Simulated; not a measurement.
Single-point calculation, with input and output: MoTe₂

System: MoTe₂ (slab, 6 atoms in the cell).
Method: DFT PBE+D3(BJ), scalar-relativistic, plane waves, PAW, PAW set soft_1, no spin polarisation.

The structure derives from an entry of the Crystallography Open Database.

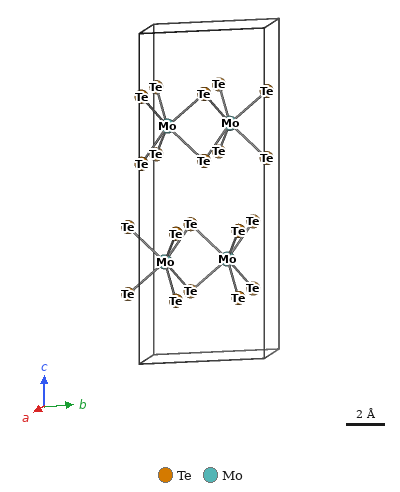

**Figure 1.** The structure (ball-and-stick view of the 1 × 2 repeat of the cell, with the vacuum cut short, seen slightly off an axis; bonded neighbours outside the cell are drawn too). Near neighbours in the crystal (not all of them lie inside the picture): Te has 3 Mo at 2.72 Å; Mo has 6 Te at 2.72 Å.

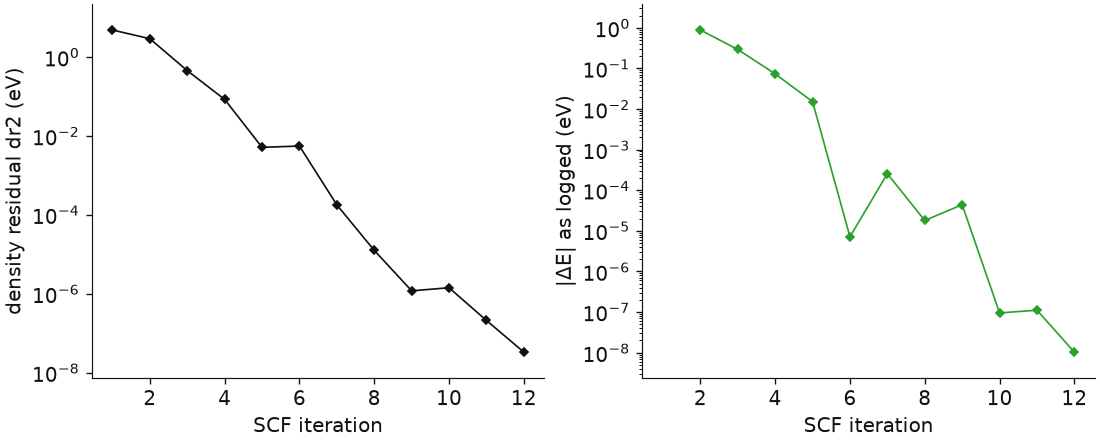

**Figure 2.** Convergence of the self-consistent field: density residual dr2 and size of the energy change against the SCF iteration. The residual falls almost steadily, with no more than small rises.

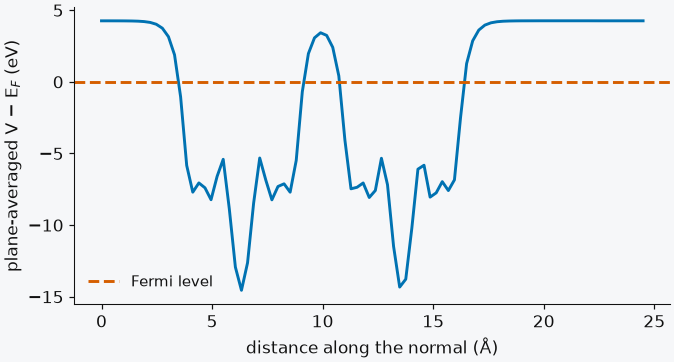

**Figure 3.** Plane average of the electrostatic potential energy of an electron across the cell, from the Fermi level. The vacuum level lies 4.26 eV above the Fermi level.

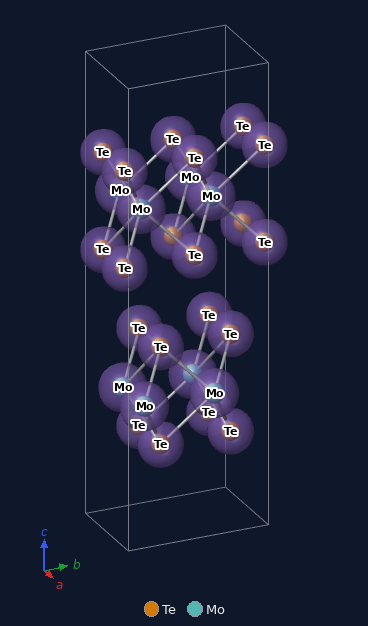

**Figure 4.** Isosurface of the valence electron density at 1 e/Å³ (purple), seen slightly off an axis. Sticks mark near contacts. At this value the density breaks into separate islands; it holds about 65 % of the electrons treated as valence (semicore included). It is pinched off along the Te–Mo (2.72 Å) contacts. On the grid the lowest density along these lines, outside the cores, is 0.45 e/Å³ (Te–Mo, 2.72 Å). The plotted fields are those of the smooth pseudo-waves, so they aren't physical inside the PAW spheres.

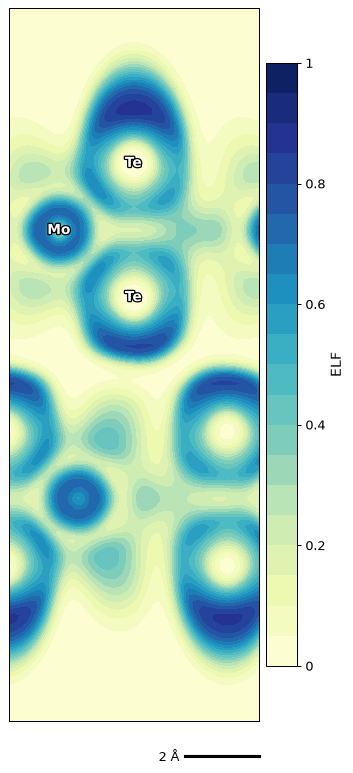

**Figure 5.** Electron localisation function on the (110) plane of the calculation cell, a cut from vacuum to vacuum. Atoms in the plane: Te and Mo. Te–Mo (2.72 Å): the ELF is about 0.55 at the midpoint. The strong features right at Mo lie inside the PAW spheres (semicore, d or f shells) and say nothing about bonding.

These pictures come from the run below.

## Input
```yaml
crystal:
  lattice:
    - [3.5038817003, 0.0, 0.0]
    - [-1.7519408501, 3.0344505643, 0.0]
    - [0.0, 0.0, 24.767719909]
  atoms:
    - { symbol: Te, position: [0.3333333333, 0.6666666667, 0.1816881011] }
    - { symbol: Mo, position: [0.6666666667, 0.3333333333, 0.2550468917] }
    - { symbol: Te, position: [0.3333333333, 0.6666666667, 0.3284056823] }
    - { symbol: Te, position: [0.8333333333, 1.0, 0.4749674172] }
    - { symbol: Mo, position: [0.5, 1.3333333333, 0.5483262077] }
    - { symbol: Te, position: [0.8333333333, 1.0, 0.6216849983] }
basis:
  ecutwfc: 420
kpoints:
  mp_grid: { grid: [9, 9, 1] }
hamiltonian:
  xc: pbe
  pseudopotentials: { kind: paw, paw: { folder: soft_1 } }
  dispersion: d3bj
scf:
  occupations: { method: gaussian, width: 0.05 }
output:
  forces: true
  eigenvalues: true
  write_density: true
  write_potential: true
  elf: true
  volumetric_format: npy
efield:
  axis: 3
  dipole_correction: true
  ramp_width: 0.04
```

Launched with:
```bash
dft run input.yaml --threads 1 --pin off --max-ram 3072MiB --backend cpu --events-out ev --progress --plain --runs-dir out
```

## The program's output
```
Engine: dft, x86_64-unknown-linux-gnu
Pseudopotentials: kind: paw
Pseudopotential: Te, paw, valence charge 16, recommended cutoff 420 eV (normal), [file]
Pseudopotential: Mo, paw, valence charge 14, recommended cutoff 420 eV (normal), [file]
Functional definition: PBE
  parameter kappa = 0.804
  parameter beta = 0.06672455060314922
  exchange = pbe_x(kappa = kappa, mu = beta*pi^2/3)
  correlation = pbe_c(beta = beta)
Crystal: 6 atoms, lattice volume = 263.339 Å³
Basis set: ecut = 420 eV, 5141 PW (Γ), exchange–correlation on 48×48×360 points (8 copies of the dense FFT grid, shifted against one another)
Bands: 56, of which v1, the nominal top of the filled ones, is band 46 counted from 1 (45 counted from 0)
Symmetry: 1 space group operations
k-points: 41 of 81 (time reversal used)
Non-local potential: Te, projectors of the file, l = 0: 2, l = 1: 2, l = 2: 2, l = 3: 1
Non-local potential: Mo, projectors of the file, l = 0: 3, l = 1: 2, l = 2: 2, l = 3: 1
PAW form: soft (Blöchl's): semilocal exchange-correlation on the pseudo side does not see the compensation charge
PAW one-centre angular grid: Te, 590 points (default); XC on 64 Gauss nodes
PAW one-centre angular grid: Mo, 590 points (default); XC on 64 Gauss nodes
Initial density: superposition of atomic densities (neutral atoms: chi_scale 0, normalization atom)
Initial wavefunctions: pseudopotential atomic-orbital guess
Functional: x = pbe(κ = 0.804, μ = 0.2195149727645171), c = pbe(β = 0.06672455060314922)
SCF iter   1: F=—  HF=-37837.865460 eV  |F-HF|=—  |Δ(HF+E_count)|=         —  Δρ=3.68e-2  dr2=4.84e0  ethr=3.10e-3  p=0.000 e·Å  D=3.63e-8 V/Å  ΔV_dip=-0.00 eV  dr2_dipole=2.01e-8  V_vac-E_F(+/−)=4.98/4.98 eV  ⟨swp⟩=11.4  Hψ=10751  notcnv=0
efield: sawtooth ramp at fractional position 0.8817 (placed from the atoms, in the widest stretch of the axis that holds none; the zero of the levels goes with the place), width 0.0400; the density the first Hamiltonian is built on has a dipole p = 0.000 e·Å; the dipole correction subtracts the counter field D = 3.63e-8 V/Å, which shifts the + side's vacuum level by -0.00 eV against the − side's; the planar-averaged density in the ramp window peaks in size at 2.9e-7 e/Å³
preconditioner: auto → Resta (q_TF=auto, 2.290 Å⁻¹)  ε∞=4.2  [insulator: Δε(μ)=1.194 eV  Ē_g=7.686 eV  σ=0.050 eV  W_gap=1.00  n_scr=60 (ndim 8)  ℏωp=13.7 eV  f_vac=0.415  D(μ)=0.00/eV (n_scr^D=0)  ε∞_Penn≈4.2  vacuum switching on, ρ_ref=4.3e-3 e/Å³]
SCF iter   2: F=—  HF=-37836.981602 eV  |F-HF|=—  |Δ(HF+E_count)|=   8.84e-1  Δρ=1.64e-2  dr2=2.91e0  ethr=3.10e-3  p=-0.000 e·Å  D=-2.44e-5 V/Å  ΔV_dip=0.00 eV  dr2_dipole=3.73e-8  V_vac-E_F(+/−)=5.39/5.38 eV  ⟨swp⟩=3.0  Hψ=4221  notcnv=0  defer=120
SCF iter   3: F=—  HF=-37836.688673 eV  |F-HF|=—  |Δ(HF+E_count)|=   2.93e-1  Δρ=1.20e-2  dr2=4.52e-1  ethr=3.10e-3  p=-0.000 e·Å  D=-3.79e-6 V/Å  ΔV_dip=0.00 eV  dr2_dipole=1.38e-9  V_vac-E_F(+/−)=4.59/4.59 eV  ⟨swp⟩=2.7  Hψ=2957  notcnv=0  defer=120
SCF iter   4: F=—  HF=-37836.615213 eV  |F-HF|=—  |Δ(HF+E_count)|=   7.35e-2  Δρ=5.08e-3  dr2=8.41e-2  ethr=4.91e-4  p=-0.000 e·Å  D=-2.71e-6 V/Å  ΔV_dip=0.00 eV  dr2_dipole=1.43e-9  V_vac-E_F(+/−)=4.49/4.49 eV  ⟨swp⟩=2.0  Hψ=3096  notcnv=0  defer=120
SCF iter   5: F=—  HF=-37836.600056 eV  |F-HF|=—  |Δ(HF+E_count)|=   1.52e-2  Δρ=1.01e-3  dr2=5.12e-3  ethr=9.15e-5  p=0.000 e·Å  D=1.43e-5 V/Å  ΔV_dip=-0.00 eV  dr2_dipole=2.47e-8  V_vac-E_F(+/−)=4.34/4.34 eV  ⟨swp⟩=2.0  Hψ=3112  notcnv=0  defer=120
SCF iter   6: F=—  HF=-37836.600049 eV  |F-HF|=—  |Δ(HF+E_count)|=   7.13e-6  Δρ=4.06e-4  dr2=5.53e-3  ethr=5.57e-6  p=-0.000 e·Å  D=-2.19e-5 V/Å  ΔV_dip=0.00 eV  dr2_dipole=8.16e-8  V_vac-E_F(+/−)=4.33/4.33 eV  ⟨swp⟩=2.1  Hψ=2881  notcnv=0  defer=120
SCF iter   7: F=—  HF=-37836.599794 eV  |F-HF|=—  |Δ(HF+E_count)|=   2.55e-4  Δρ=1.63e-4  dr2=1.78e-4  ethr=5.57e-6  p=-0.000 e·Å  D=-2.14e-6 V/Å  ΔV_dip=0.00 eV  dr2_dipole=3.05e-10  V_vac-E_F(+/−)=4.28/4.28 eV  ⟨swp⟩=2.0  Hψ=2426  notcnv=0  defer=120
SCF iter   8: F=—  HF=-37836.599776 eV  |F-HF|=—  |Δ(HF+E_count)|=   1.80e-5  Δρ=4.65e-5  dr2=1.25e-5  ethr=1.94e-7  p=-0.000 e·Å  D=-2.27e-6 V/Å  ΔV_dip=0.00 eV  dr2_dipole=4.08e-10  V_vac-E_F(+/−)=4.27/4.27 eV  ⟨swp⟩=3.4  Hψ=4759  notcnv=0  defer=120
SCF iter   9: F=—  HF=-37836.599820 eV  |F-HF|=—  |Δ(HF+E_count)|=   4.40e-5  Δρ=1.61e-5  dr2=1.18e-6  ethr=1.36e-8  p=0.000 e·Å  D=2.14e-6 V/Å  ΔV_dip=-0.00 eV  dr2_dipole=1.49e-10  V_vac-E_F(+/−)=4.26/4.26 eV  ⟨swp⟩=3.0  Hψ=4390  notcnv=0  defer=120
SCF iter  10: F=—  HF=-37836.599821 eV  |F-HF|=—  |Δ(HF+E_count)|=   9.51e-8  Δρ=1.28e-5  dr2=1.41e-6  ethr=1.28e-9  p=-0.000 e·Å  D=-2.13e-6 V/Å  ΔV_dip=0.00 eV  dr2_dipole=1.01e-10  V_vac-E_F(+/−)=4.26/4.26 eV  ⟨swp⟩=2.0  Hψ=3123  notcnv=0  defer=120
SCF iter  11: F=—  HF=-37836.599820 eV  |F-HF|=—  |Δ(HF+E_count)|=   1.11e-7  Δρ=5.13e-6  dr2=2.09e-7  ethr=1.28e-9  p=-0.000 e·Å  D=-2.63e-6 V/Å  ΔV_dip=0.00 eV  dr2_dipole=2.36e-9  V_vac-E_F(+/−)=4.26/4.26 eV  ⟨swp⟩=2.0  Hψ=2584  notcnv=0  defer=120
SCF iter  12: F=-37836.599820 eV  HF=-37836.599820 eV  |F-HF|=3.46e-8  |Δ(HF+E_count)|=   1.03e-8  Δρ=1.95e-6  dr2=3.29e-8  ethr=1.09e-10  p=0.000 e·Å  D=6.89e-6 V/Å  ΔV_dip=-0.00 eV  dr2_dipole=7.21e-9  V_vac-E_F(+/−)=4.26/4.26 eV  ⟨swp⟩=20.0  Hψ=17797  notcnv=0
SCF 1 converged in 12 iterations: F = -37836.599820 eV  dr2 = 3.29e-8
  greatest PAW one-centre occupation: 0.999 electrons in one spin orbital (limit 2), on the Mo atom at site 1 (counted from 0), in its partial waves of l = 0
WARN: The output density's exchange-correlation potential varies sharply where the density is thin. Do not read a vacuum level from v_tot or v_xc, or from such a field of the output density. On a cell that repeats whose density bears no net charge and no dipole along the vacuum's axis use v_es (v_loc + v_h of the components); under efield.dipole_correction with no amplitude use v_es + v_field, which holds any external_charges[].barrier, or the levels of the report's work_function block, which leave it out; under a non-zero efield.amplitude the vacuum is tilted and has no level; on a cell that repeats and bears such a dipole with no correction it is tilted too, and efield.dipole_correction with no amplitude gives each side of its ramp a level where efield: is served; in a cell that repeats whose density bears a net charge (total_charge, or a fill off its count) it is curved and has none; of a slab under crystal.periodic whose density bears no net charge use v_es, which has a level on each side, short of where the two are joined; of another it falls or rises all the way out and has none; of a slab beside external_charges read slab_vacuum_level instead, which it has where they leave it neutral. The grid or the basis barely resolves most such structure, and the values can differ between equally converged runs; as a rule a tighter scf.convergence.dr2_threshold does not remove it. Where the density itself ripples (under the LDA too) a higher basis.ecutwfc lessens it. The files hold the spikes' plane waves up to the density's cutoff. Files: v_tot_of_output_density and the like, and their columns of v_z.tsv (output.write_potential); v_xc_of_output_density and the like, and their columns of v_comp_z.tsv (output.write_potential_components). Measured: with its Gaussian average of σ = 0.25 Å subtracted twice, the exchange-correlation potential is over 0.1 eV at 167 of the grid points where the equally averaged density (valence and model cores) is under 1e-3 e/Å³, and 0.301 eV at the most among them, at an averaged density of 5.0e-8 e/Å³. See output.write_potential in the manual, Limitations
SCF converged after 12 iterations
Free energy (F): -37836.599820 eV
Harris-Foulkes:  -37836.599820 eV  (|F-HF|=3.46e-8)
Internal energy: -37836.599820 eV  (E = F + TS)
E sigma→0 (E₀):  -37836.599820 eV
Fermi energy:    5.497348 eV
Dipole field:    D = -0.000093 V/Å  (p = -0.000135 e·Å, saw-weighted, corrected)
Work function:   Φ+ = 4.2607 eV   Φ− = 4.2584 eV
Levels:          The Fermi level and band energies are counted from a zero that moves with the ramp; work functions are not
--- Per-component energies (eV) ---
  E_band       = -1822.888904
  E_kinetic    = 1536.177311
  E_local      = -68232.706844  (includes V_loc(G=0)·N_el)
  E_nonlocal   = 565.218417
  E_hartree    = 33532.405850
  E_xc         = -842.235612
  E_vxc        = -847.224626  (∫ρ·V_xc dr)
  E_paw        = -25112.509992  (= ΣΔE_a)
  E_vpaw       = -1909.148629  (= ΣTr[D̂ρ^β])
  E_aug_tail   = 0.000464  (compensation charges beyond the density's cutoff)
  E_efield     = 0.000000  (sawtooth field / dipole correction)
  E_vefield    = 0.000000  (∫n·V_field dr)
  E_ewald      = 20719.809404
  E_disp       = -2.758819  (pairwise vdW)
  E_smearing   = -0.000000  (= −TS)
  E_closure    = -0.000000  (closes the sum)
  Σ components = -37836.599820   (vs F -37836.599820, Δ=0.00e0)
--- Forces (eV/Å), atoms counted from 1 ---
  atom   1  Te    -0.00201313     0.00111667     0.00798427
  atom   2  Mo    -0.00238222    -0.00987123     0.02229188
  atom   3  Te    -0.02064862    -0.02041508     0.02510056
  atom   4  Te     0.02064846     0.02041499    -0.02515359
  atom   5  Mo     0.00238222     0.00987134    -0.02221624
  atom   6  Te     0.00201315    -0.00111668    -0.00797752
  max |Σ_I F_I| component: 2.94e-5 eV/Å
--- Band table (eV; the first three rows and the last of 41) ---
  k-point 0: bands = ["-55.7291", "-55.7291", "-31.6164", "-31.6163", "-31.6159", "-31.6158", "-31.6046", "-31.6045", "-31.6045", "-31.6044", "-31.5477", "-31.5474", "-31.5471", "-31.5469", "-31.5330", "-31.5328", "-31.5327", "-31.5326", "-31.5264", "-31.5252", "-31.5115", "-31.5114", "-29.8997", "-29.8997", "-29.7329", "-29.7329", "-29.7327", "-29.7327", "-7.8523", "-7.7423", "-6.9508", "-6.7882", "-0.4252", "0.0800", "2.5377", "3.3241", "3.3281", "3.3286", "3.3324", "3.5395", "4.1003", "4.1026", "4.1071", "4.1096", "4.2104", "4.7839", "8.0491", "8.1136", "8.1159", "8.1595", "8.3496", "8.3768", "8.4013", "8.4449", "9.1028", "9.3212"]
  k-point 1: bands = ["-55.7279", "-55.7279", "-31.6151", "-31.6150", "-31.6134", "-31.6133", "-31.6062", "-31.6061", "-31.6020", "-31.6018", "-31.5488", "-31.5485", "-31.5481", "-31.5479", "-31.5359", "-31.5357", "-31.5332", "-31.5331", "-31.5251", "-31.5240", "-31.5102", "-31.5100", "-29.8913", "-29.8913", "-29.7499", "-29.7499", "-29.7359", "-29.7359", "-7.6770", "-7.5676", "-6.8242", "-6.6671", "-0.2346", "0.2676", "2.4002", "2.9400", "2.9541", "3.1252", "3.4700", "3.4746", "3.8790", "3.8848", "4.0043", "4.2321", "4.2718", "4.7769", "7.4100", "7.4896", "7.4966", "7.6332", "7.9982", "8.0491", "8.2242", "8.2704", "9.3445", "9.5560"]
  k-point 2: bands = ["-55.7251", "-55.7250", "-31.6144", "-31.6143", "-31.6095", "-31.6093", "-31.6061", "-31.6060", "-31.5954", "-31.5952", "-31.5521", "-31.5518", "-31.5505", "-31.5502", "-31.5419", "-31.5418", "-31.5341", "-31.5339", "-31.5221", "-31.5212", "-31.5068", "-31.5066", "-29.8704", "-29.8703", "-29.7928", "-29.7928", "-29.7439", "-29.7439", "-7.1797", "-7.0738", "-6.4666", "-6.3264", "0.2517", "0.7256", "1.9415", "1.9787", "2.0383", "2.3311", "3.3943", "3.4060", "3.5548", "3.8549", "3.8629", "4.0196", "4.1162", "4.4019", "6.3832", "6.6615", "7.0195", "7.2867", "7.3405", "7.3994", "8.4248", "8.4965", "9.8947", "10.1069"]
  k-point 40: bands = ["-55.7202", "-55.7201", "-31.6225", "-31.6224", "-31.6046", "-31.6044", "-31.5946", "-31.5945", "-31.5866", "-31.5865", "-31.5591", "-31.5588", "-31.5565", "-31.5560", "-31.5449", "-31.5446", "-31.5361", "-31.5360", "-31.5178", "-31.5173", "-31.5009", "-31.5007", "-29.8575", "-29.8575", "-29.8349", "-29.8349", "-29.7658", "-29.7658", "-6.0263", "-5.9539", "-5.6567", "-5.5823", "0.0134", "0.0658", "0.6416", "0.7498", "1.4666", "1.6635", "2.3687", "2.4699", "3.2015", "3.3822", "3.4077", "3.5896", "4.5472", "4.6105", "6.2249", "6.4832", "6.6797", "6.6875", "7.4860", "7.6366", "8.2951", "8.6252", "9.8472", "10.3259"]
```

## Key numbers

```json
{"quantity": "outcome", "value": "converged"}
{"quantity": "electrons treated", "value": "92"}
{"quantity": "free energy", "value": "−37836.5998 eV"}
{"quantity": "vacuum level above the Fermi level, top face", "value": "4.26 eV"}
{"quantity": "vacuum level above the Fermi level, bottom face", "value": "4.26 eV"}
{"quantity": "Fermi energy", "value": "5.497 eV"}
{"quantity": "gap on the k-point mesh", "value": "1.12 eV"}
{"quantity": "vacuum level above the Fermi level (upper face)", "value": "4.26 eV"}
{"quantity": "largest force (length of the vector)", "value": "0.038 eV/Å"}
{"quantity": "hardware", "value": "1 thread of Intel Xeon (Granite Rapids), 32 GiB of memory available, shared host"}
{"quantity": "wall time", "value": "36 s"}
{"quantity": "peak memory", "value": "0.71 GiB"}
```

Warnings of the run: the exchange-correlation potential is rough where the density is thin.
